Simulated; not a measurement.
# BaWO4 (C2/c): relaxation of cell and atoms with PBEsol

Aim: the relaxation of cell and atoms of BaWO4 with PBEsol.

Everything below comes from runs of the program. Logs are shortened: lines on timing, memory, paths and dates and some standing lists are left out, and cuts for length are marked.

### Step 1. Starting point

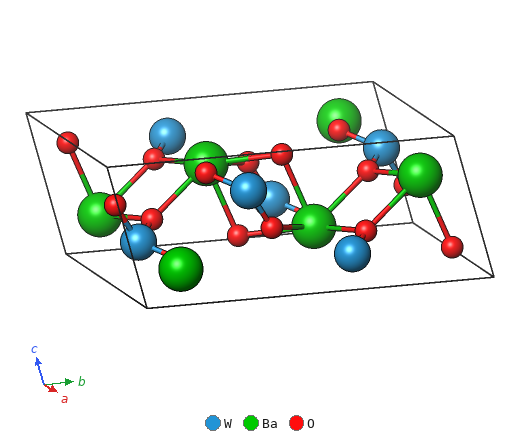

The structure, seen slightly off an axis (tungsten blue, barium green, oxygen red).

The cell is a database's computed one.

### Step 2. Relaxation of cell and atoms, PBEsol

File input.yaml:

```yaml
crystal:
  lattice:
    - [4.0614990892, -6.365982, 0.0]
    - [4.0614990892, 6.365982, 0.0]
    - [-4.0080547132, 0.0, 4.0643706322]
  atoms:
    - { symbol: W, position: [0.621043, 0.378957, 0.75] }
    - { symbol: W, position: [0.378957, 0.621043, 0.25] }
    - { symbol: Ba, position: [0.126298, 0.873702, 0.75] }
    - { symbol: Ba, position: [0.873702, 0.126298, 0.25] }
    - { symbol: O, position: [0.317223, 0.231046, 0.383674] }
    - { symbol: O, position: [0.768954, 0.682777, 0.116326] }
    - { symbol: O, position: [0.682777, 0.768954, 0.616326] }
    - { symbol: O, position: [0.231046, 0.317223, 0.883674] }
    - { symbol: O, position: [0.164534, 0.567584, 0.341947] }
    - { symbol: O, position: [0.432416, 0.835466, 0.158053] }
    - { symbol: O, position: [0.835466, 0.432416, 0.658053] }
    - { symbol: O, position: [0.567584, 0.164534, 0.841947] }
hamiltonian:
  xc: pbesol
  pseudopotentials: { kind: paw }
kpoints:
  mp_grid: { grid: [5, 5, 7] }
scf:
  occupations: { method: fermi_dirac, width: 0.05 }
output:
  forces: true
  stress: true
  eigenvalues: true
relax:
  f_tol: 0.01
  max_steps: 40
  cell: { stress_tol: 0.05 }
```

Potentials or basis: built-in PAW.

Launch:

```console
dft run input.yaml --threads 4 --pin off --max-ram 11264MiB --backend cpu --events-out ev --progress --plain --runs-dir out
```

The log of the run:

```text
Warning: RAYON_NUM_THREADS=4 ignored (pool sized by the plan → 4); use --threads N
Engine: dft, x86_64-unknown-linux-gnu
Pseudopotentials: kind: paw
Pseudopotential: W, paw, valence charge 14, recommended cutoff 420 eV (normal), W.paw
Pseudopotential: Ba, paw, valence charge 10, recommended cutoff 420 eV (normal), Ba.paw
Pseudopotential: O, paw, valence charge 6, recommended cutoff 420 eV (normal), O.paw
Functional definition: PBEsol
  exchange = pbesol_x
  correlation = pbesol_c
Crystal: 12 atoms, lattice volume = 210.172 Å³
Basis set: ecut = 420 eV, 4153 PW (Γ), exchange–correlation on 108×108×80 points (8 copies of the dense FFT grid, shifted against one another)
Bands: 60, of which v1, the nominal top of the filled ones, is band 48 counted from 1 (47 counted from 0)
Symmetry: 4 space group operations
Space group: C2/c (ITA 15), of the structure as read, at distance tolerance 5.9e-5 Å
k-points: 54 of 175
Non-local potential: W, projectors of the file, l = 0: 3, l = 1: 2, l = 2: 2, l = 3: 1
Non-local potential: Ba, projectors of the file, l = 0: 3, l = 1: 2, l = 2: 2, l = 3: 2
Non-local potential: O, projectors of the file, l = 0: 2, l = 1: 2, l = 2: 1
PAW form: soft (Blöchl's): semilocal exchange-correlation on the pseudo side does not see the compensation charge
PAW frozen core: W, regenerated for the run's functional, and the local potential with it (the file was generated under x = pbe(κ = 0.804, μ = 0.2195149727645171), c = pbe(β = 0.06672455060314922))
PAW frozen core: Ba, regenerated for the run's functional, and the local potential with it (the file was generated under x = pbe(κ = 0.804, μ = 0.2195149727645171), c = pbe(β = 0.06672455060314922))
PAW frozen core: O, regenerated for the run's functional, and the local potential with it (the file was generated under x = pbe(κ = 0.804, μ = 0.2195149727645171), c = pbe(β = 0.06672455060314922))
PAW one-centre angular grid: W, 590 points (default); XC on 64 Gauss nodes
PAW one-centre angular grid: Ba, 194 points (default); XC on 64 Gauss nodes
PAW one-centre angular grid: O, 110 points (default); XC on 64 Gauss nodes
Initial density: superposition of atomic densities (neutral atoms: chi_scale 0, normalization atom), corrected by the library's trained network
Initial wavefunctions: pseudopotential atomic-orbital guess
Functional: x = pbesol(κ = 0.804, μ = 0.12345679012345678), c = pbesol(β = 0.046)
SCF iter   1: F=—  HF=-36736.715619 eV  |F-HF|=—  |Δ(HF+E_count)|=         —  Δρ=1.38e-2  dr2=3.61e-1  ethr=1.77e-3  ⟨swp⟩=8.1  Hψ=14795  notcnv=0  defer=18
preconditioner: auto → Resta (q_TF=auto, 2.394 Å⁻¹)  ε∞=4.6  [insulator: Δε(μ)=4.162 eV  Ē_g=11.778 eV  σ=0.050 eV  W_gap=1.00  n_scr=40 (ndim 8)  ℏωp=22.3 eV  f_vac=0.071  D(μ)=0.00/eV (n_scr^D=0)  ε∞_Penn≈4.6]
SCF iter   2: F=—  HF=-36736.654326 eV  |F-HF|=—  |Δ(HF+E_count)|=   6.13e-2  Δρ=5.70e-3  dr2=8.33e-2  ethr=3.77e-4  ⟨swp⟩=2.7  Hψ=5942  notcnv=0  defer=431
SCF iter   3: F=—  HF=-36736.639464 eV  |F-HF|=—  |Δ(HF+E_count)|=   1.49e-2  Δρ=1.08e-3  dr2=3.56e-3  ethr=8.68e-5  ⟨swp⟩=2.0  Hψ=4321  notcnv=0  defer=431
SCF iter   4: F=—  HF=-36736.639341 eV  |F-HF|=—  |Δ(HF+E_count)|=   1.24e-4  Δρ=2.97e-4  dr2=1.82e-4  ethr=3.71e-6  ⟨swp⟩=2.0  Hψ=5319  notcnv=0  defer=431
SCF iter   5: F=—  HF=-36736.639465 eV  |F-HF|=—  |Δ(HF+E_count)|=   1.25e-4  Δρ=1.85e-4  dr2=9.07e-5  ethr=1.90e-7  ⟨swp⟩=2.0  Hψ=5286  notcnv=0  defer=431
SCF iter   6: F=—  HF=-36736.639334 eV  |F-HF|=—  |Δ(HF+E_count)|=   1.32e-4  Δρ=6.81e-5  dr2=1.37e-5  ethr=9.44e-8  ⟨swp⟩=2.0  Hψ=4104  notcnv=0  defer=431
SCF iter   7: F=—  HF=-36736.639336 eV  |F-HF|=—  |Δ(HF+E_count)|=   2.49e-6  Δρ=2.25e-5  dr2=1.18e-6  ethr=1.43e-8  ⟨swp⟩=2.0  Hψ=4439  notcnv=0  defer=431
SCF iter   8: F=-36736.639338 eV  HF=-36736.639338 eV  |F-HF|=1.29e-7  |Δ(HF+E_count)|=   2.16e-6  Δρ=4.18e-6  dr2=5.50e-8  ethr=1.04e-10  ⟨swp⟩=11.2  Hψ=18610  notcnv=0
SCF 1 converged in 8 iterations: F = -36736.639338 eV  dr2 = 5.50e-8
relax step   1: F+E_penalty+E_count = -36736.63933847 eV  Δ(F+E_penalty+E_count) = +0.000e0 eV  max|allowed force component| = 1.108e0 eV/Å  Δτ_max = 0.0000 Å  P = -8.059 GPa  Ω = 210.172 Å³  (8 SCF iters, dr2 threshold 1.00e-7 eV, accepted)
Crystal: 12 atoms, lattice volume = 183.974 Å³
Basis set: ecut = 420 eV, 3581 PW (Γ), exchange–correlation on 108×108×80 points (8 copies of the dense FFT grid, shifted against one another)
Initial density: handed on by an earlier stage of this run
Initial wavefunctions: those handed on with the density
iter 1 solved again at ethr=1.01e-3 eV; its pass at ethr=3.10e-3 eV (dr2=9.70e-1 eV) is discarded
[... 91 lines left out ...]
SCF iter   2: F=—  HF=-36737.002776 eV  |F-HF|=—  |Δ(HF+E_count)|=   3.44e-5  Δρ=1.39e-5  dr2=8.26e-8  ethr=2.59e-10  ⟨swp⟩=3.2  Hψ=7036  notcnv=0
SCF iter   3: F=—  HF=-36737.002777 eV  |F-HF|=—  |Δ(HF+E_count)|=   8.33e-8  Δρ=6.12e-6  dr2=1.65e-8  ethr=8.60e-11  ⟨swp⟩=2.0  Hψ=4530  notcnv=0
SCF iter   4: F=—  HF=-36737.002777 eV  |F-HF|=—  |Δ(HF+E_count)|=   1.90e-8  Δρ=6.55e-7  dr2=7.18e-10  ethr=1.72e-11  ⟨swp⟩=2.0  Hψ=5513  notcnv=0
SCF iter   5: F=—  HF=-36737.002777 eV  |F-HF|=—  |Δ(HF+E_count)|=  7.42e-10  Δρ=2.45e-7  dr2=1.66e-10  ethr=1.00e-12  ⟨swp⟩=6.4  Hψ=15015  notcnv=0
SCF iter   6: F=—  HF=-36737.002777 eV  |F-HF|=—  |Δ(HF+E_count)|=  2.33e-10  Δρ=3.14e-7  dr2=2.06e-10  ethr=1.00e-12  ⟨swp⟩=5.0  Hψ=11410  notcnv=0
SCF iter   7: F=-36737.002777 eV  HF=-36737.002777 eV  |F-HF|=1.46e-11  |Δ(HF+E_count)|=  1.46e-11  Δρ=3.80e-8  dr2=2.05e-12  ethr=1.00e-12  ⟨swp⟩=3.9  Hψ=11220  notcnv=0
SCF 9 converged in 7 iterations: F = -36737.002777 eV  dr2 = 2.05e-12
relax step   9: F+E_penalty+E_count = -36737.00277658 eV  Δ(F+E_penalty+E_count) = +2.300e-3 eV  max|allowed force component| = 1.024e-3 eV/Å  Δτ_max = 0.0000 Å  P = -0.021 GPa  Ω = 197.281 Å³  stress off target by 2.82e-2 GPa  SCF on the basis re-selected at this cell (its energy is not comparable with the rows above)  (7 SCF iters)
basis re-selected at this cell: Δ(F+E_penalty+E_count) = +2.300e-3 eV, ΔP = -0.012 GPa vs the last step (what re-selecting the basis moved, of the pressure what is left beyond the Pulay correction that the steps carried, after the strain that the cell walked since its last selection, with what the two solves' SCF thresholds leave and, on support functions, any second-order correction that the steps lacked; it is no measure of the basis error at this ecutwfc). This SCF's stress stands 2.82e-2 GPa from its target on what of the cell is left free (relax.cell.stress_tol is 5.00e-2 GPa) and its largest allowed force component is 1.02e-3 eV/Å (relax.f_tol is 1.00e-2 eV/Å): within both
SCF converged after 7 iterations
Free energy (F): -36737.002777 eV
Harris-Foulkes:  -36737.002777 eV  (|F-HF|=1.46e-11)
Internal energy: -36737.002777 eV  (E = F + TS)
E sigma→0 (E₀):  -36737.002777 eV
Fermi energy:    8.468306 eV
--- Per-component energies (eV) ---
  E_band       = -711.210921
  E_kinetic    = 2626.062492
  E_local      = -6572.539961  (includes V_loc(G=0)·N_el)
  E_nonlocal   = 507.549147
  E_hartree    = 2414.298840
  E_xc         = -1442.884310
  E_vxc        = -1490.152578  (∫ρ·V_xc dr)
  E_paw        = -28369.713683  (= ΣΔE_a)
  E_vpaw       = -610.747075  (= ΣTr[D̂ρ^β])
  E_aug_tail   = 0.019393  (compensation charges beyond the density's cutoff)
  E_ewald      = -5900.823448
  E_core_change = 1.028754  (= ΣΔE_core)
  E_smearing   = -0.000000  (= −TS)
  E_closure    = -0.000000  (closes the sum)
  Σ components = -36737.002777   (vs F -36737.002777, Δ=0.00e0)
--- Forces (eV/Å), atoms counted from 1 ---
  atom   1  W      0.00000000    -0.00005258     0.00000000
  atom   2  W     -0.00000000     0.00005258     0.00000000
  atom   3  Ba     0.00000000     0.00005270     0.00000000
  atom   4  Ba    -0.00000000    -0.00005270     0.00000000
  atom   5  O      0.00051806    -0.00093211     0.00072023
  atom   6  O     -0.00051806    -0.00093211    -0.00072023
  atom   7  O     -0.00051806     0.00093211    -0.00072023
  atom   8  O      0.00051806     0.00093211     0.00072023
  atom   9  O     -0.00003677    -0.00102386    -0.00047744
  atom  10  O      0.00003677    -0.00102386     0.00047744
  atom  11  O      0.00003677     0.00102386     0.00047744
  atom  12  O     -0.00003677     0.00102386    -0.00047744
  max |Σ_I F_I| component: 0.00e0 eV/Å
--- Stress (GPa, compression-positive) ---
       -0.015611       0.000000      -0.001449
        0.000000      -0.020681       0.000000
       -0.001449       0.000000      -0.028014
  P = ⅓ Tr σ = -0.0214 GPa (-0.214 kbar)
--- Band table (eV; the first three rows and the last of 54) ---
  k-point 0: bands = ["-66.9528", "-66.9526", "-31.4429", "-31.4428", "-31.4409", "-31.4408", "-31.4278", "-31.4189", "-17.9782", "-17.8743", "-10.3658", "-9.9724", "-9.8753", "-9.6907", "-9.6902", "-9.6403", "-9.5542", "-9.5533", "-3.3055", "-3.3043", "-3.3040", "-3.0643", "-3.0467", "-3.0467", "2.4119", "2.5388", "2.5390", "2.6213", "2.6691", "3.0796", "3.1503", "3.2918", "3.2920", "3.3343", "3.4204", "3.4758", "4.7396", "4.8449", "4.8456", "5.1332", "5.2195", "5.2200", "5.2892", "5.6110", "5.6114", "5.8145", "6.0955", "6.0959", "10.8454", "11.0580", "11.2614", "11.4081", "11.5680", "12.2783", "12.2794", "12.6747", "12.8536", "12.8542", "13.2495", "13.5596"]
  k-point 1: bands = ["-66.9528", "-66.9526", "-31.4429", "-31.4427", "-31.4412", "-31.4409", "-31.4273", "-31.4193", "-17.9717", "-17.8788", "-10.3851", "-10.0033", "-9.8568", "-9.6913", "-9.6654", "-9.6480", "-9.5682", "-9.5309", "-3.3101", "-3.2913", "-3.2881", "-3.0655", "-3.0610", "-3.0427", "2.3621", "2.3805", "2.5691", "2.7388", "2.9156", "2.9882", "3.0709", "3.2135", "3.2908", "3.3723", "3.4042", "3.6481", "4.6163", "4.6750", "4.8326", "5.1694", "5.2258", "5.3248", "5.4389", "5.5392", "5.6473", "5.7997", "5.9585", "6.0580", "10.9219", "11.0963", "11.2486", "11.4582", "11.8899", "12.2157", "12.4867", "12.5503", "12.7853", "12.9024", "13.5120", "13.6291"]
  k-point 2: bands = ["-66.9527", "-66.9526", "-31.4429", "-31.4424", "-31.4417", "-31.4412", "-31.4258", "-31.4204", "-17.9551", "-17.8921", "-10.3765", "-10.0627", "-9.8041", "-9.6985", "-9.6899", "-9.6036", "-9.5939", "-9.5358", "-3.3153", "-3.2621", "-3.2616", "-3.1137", "-3.0581", "-3.0568", "2.3731", "2.4687", "2.6686", "2.7180", "2.8633", "2.9880", "3.0231", "3.2227", "3.2422", "3.4243", "3.4539", "3.7803", "4.5251", "4.7009", "4.7767", "5.1115", "5.2664", "5.3343", "5.3808", "5.6710", "5.6988", "5.7311", "5.7956", "5.9570", "10.9843", "11.1116", "11.2208", "11.4886", "12.1191", "12.2381", "12.5894", "12.8576", "12.8918", "13.1247", "13.4518", "13.8175"]
  k-point 53: bands = ["-66.9527", "-66.9527", "-31.4428", "-31.4426", "-31.4418", "-31.4415", "-31.4232", "-31.4226", "-17.9262", "-17.9194", "-10.2520", "-10.2027", "-9.7370", "-9.7005", "-9.6537", "-9.6330", "-9.6054", "-9.5936", "-3.2895", "-3.2650", "-3.2273", "-3.1816", "-3.0897", "-3.0593", "2.4795", "2.5656", "2.6625", "2.7445", "2.8816", "2.9388", "3.1274", "3.1806", "3.2504", "3.3032", "3.5912", "3.7777", "4.5206", "4.6508", "4.8287", "4.9840", "5.2617", "5.3904", "5.4725", "5.4957", "5.7212", "5.7550", "5.8167", "5.8881", "10.8947", "11.0561", "11.3496", "11.3851", "12.2572", "12.3300", "12.4477", "12.6410", "13.0909", "13.1690", "13.5903", "13.7419"]
--- Relaxed structure (7 steps of the walk, 7 accepted, 2 SCFs on fresh bases) ---
  F+E_penalty+E_count = -36737.00277658 eV   max|allowed force component| = 1.024e-3 eV/Å   (the final SCF, on the basis selected at the relaxed cell)
  cell:  # Å, volume = 197.2814 Å³
    - [3.9637323676601235, -6.276906904942604, -0.025722279558413948]
    - [3.9637323676601235, 6.276906904942604, -0.025722279558413892]
    - [-3.937314948122729, 1.454707796234859e-17, 3.990212328726442]
  atoms:
    - { symbol: W, position: [0.6249837684549164, 0.37501623154508346, 0.75] }
    - { symbol: W, position: [0.3750162315450834, 0.6249837684549164, 0.25] }
    - { symbol: Ba, position: [0.12500145177964941, 0.8749985482203506, 0.75] }
    - { symbol: Ba, position: [0.8749985482203505, 0.12500145177964933, 0.25] }
    - { symbol: O, position: [0.3142845670219925, 0.2232964800197747, 0.3904433199788462] }
    - { symbol: O, position: [0.7767035199802252, 0.6857154329780075, 0.10955668002115386] }
    - { symbol: O, position: [0.6857154329780074, 0.7767035199802251, 0.6095566800211539] }
    - { symbol: O, position: [0.22329648001977465, 0.3142845670219925, 0.8904433199788461] }
    - { symbol: O, position: [0.16716022902088973, 0.5761601850398457, 0.35289268530434226] }
    - { symbol: O, position: [0.42383981496015444, 0.8328397709791105, 0.14710731469565771] }
    - { symbol: O, position: [0.8328397709791102, 0.4238398149601542, 0.6471073146956577] }
    - { symbol: O, position: [0.5761601850398457, 0.16716022902088973, 0.8528926853043424] }
```

Wall time 4 min (4 threads of Intel Xeon at 2.50GHz (Skylake/Cascade Lake), shared host); peak memory 1 GiB.

Results:

```
Free energy                : -36737.0028 eV
Relaxed volume             : 16.44 Å³/atom
Relaxed cell               : a = 7.424 Å, b = 7.424 Å, c = 5.606 Å, α = 112.18°, β = 112.18°, γ = 115.46°
Space group after relaxing : I4_1/a (No. 88)
Energy gained by relaxing  : 30.3 meV/atom
Ionic steps                : 9
Pressure after relaxing    : 0.0 GPa
Band gap on the k mesh     : 4.71 eV, indirect (least direct gap 4.75 eV)
```

Step by step:
| step | energy change (eV) | largest force (eV/Å) | volume (Å³) |
| --- | --- | --- | --- |
| 1 | 0.0000 | 1.3216 | 210.17 |
| 2 | -0.1705 | 0.4001 | 183.97 |
| 3 | -0.3783 | 0.1226 | 199.73 |
| 4 | -0.3884 | 0.0612 | 198.10 |
| 5 | -0.3903 | 0.0291 | 197.83 |
| 6 | -0.3899 | 0.0027 | 198.03 |
| 7 | -0.3627 | 0.0027 | 198.03 |
| 8 | -0.3657 | 0.0013 | 197.28 |
| 9 | -0.3634 | 0.0013 | 197.28 |

Final structure:
```cif
data_structure
_symmetry_space_group_name_H-M 'P 1'
_symmetry_Int_Tables_number 1
_cell_length_a 7.4237
_cell_length_b 7.4237
_cell_length_c 5.6057
_cell_angle_alpha 112.178
_cell_angle_beta 112.178
_cell_angle_gamma 115.456
_cell_volume 197.28
loop_
_atom_site_label
_atom_site_type_symbol
_atom_site_fract_x
_atom_site_fract_y
_atom_site_fract_z
_atom_site_occupancy
W1 W 0.62498 0.37502 0.75000 1
W2 W 0.37502 0.62498 0.25000 1
Ba1 Ba 0.12500 0.87500 0.75000 1
Ba2 Ba 0.87500 0.12500 0.25000 1
O1 O 0.31428 0.22330 0.39044 1
O2 O 0.77670 0.68572 0.10956 1
O3 O 0.68572 0.77670 0.60956 1
O4 O 0.22330 0.31428 0.89044 1
O5 O 0.16716 0.57616 0.35289 1
O6 O 0.42384 0.83284 0.14711 1
O7 O 0.83284 0.42384 0.64711 1
O8 O 0.57616 0.16716 0.85289 1
```

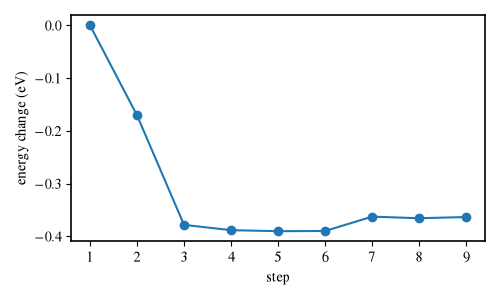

Energy along the run.

Caveat: odd divisions of the mesh miss points on the zone boundary, where band edges often lie, so the gap on the mesh can be too wide; the plane-wave basis is chosen anew once the cell has moved, so the energies of steps on either side of that aren't comparable; the pressure holds a Pulay correction of +0.5 GPa for the finite cutoff; spin-orbit coupling is left out, which moves the levels of the heavy elements.

### Step 3. For comparison

An earlier run on the cell as given: functional PBEsol; potentials or basis built-in PAW; cutoff 420 eV (not typed: the program's choice for these potentials); k mesh 5 × 5 × 7; occupations fermi-dirac, width 0.05 eV; no spin polarisation.

- Pressure: -8.1 GPa
- Largest force: 1.322 eV/Å
- Band gap on the k mesh: 4.33 eV, indirect (least direct gap 4.34 eV)
